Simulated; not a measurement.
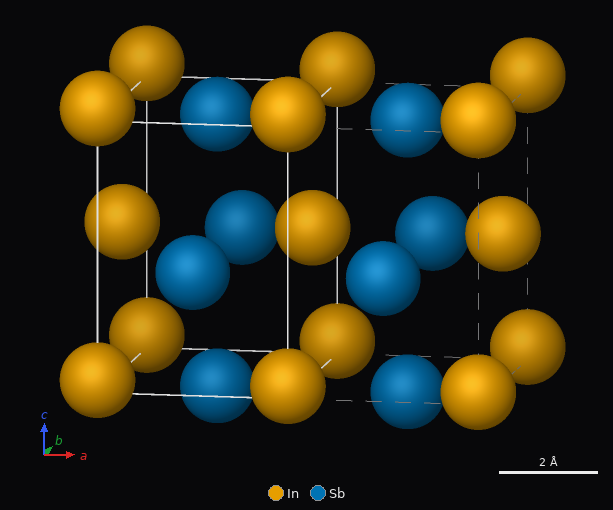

An orthographic spheres-only view of the structure, slightly off an axis. A block of 2×1×1 cells is shown, with one conventional unit cell in solid outline. Cell: a = 3.971 Å, b = 5.544 Å, c = 5.652 Å, α = 90.00°, β = 90.00°, γ = 90.00°.

State composition, symmetry and coordination.

Chemical formula InSb. The lattice is base-centred orthorhombic and the space group Amm2 (No. 38). It has 4 atoms to the cell (2 In, 2 Sb). Each In atom has six Sb at about 3.0 to 3.5 Å around it. Sb bonds to six In at about 3.0 to 3.5 Å.

Its origin is a structure listed in the Materials Project. The cell was then strained or its atoms displaced on purpose. The program was used for an electronic-structure calculation on it.

Run time: the PBE single point behind this (2 atoms in its input) took 46 s of wall time on one thread (processor not recorded). The program was a development build.
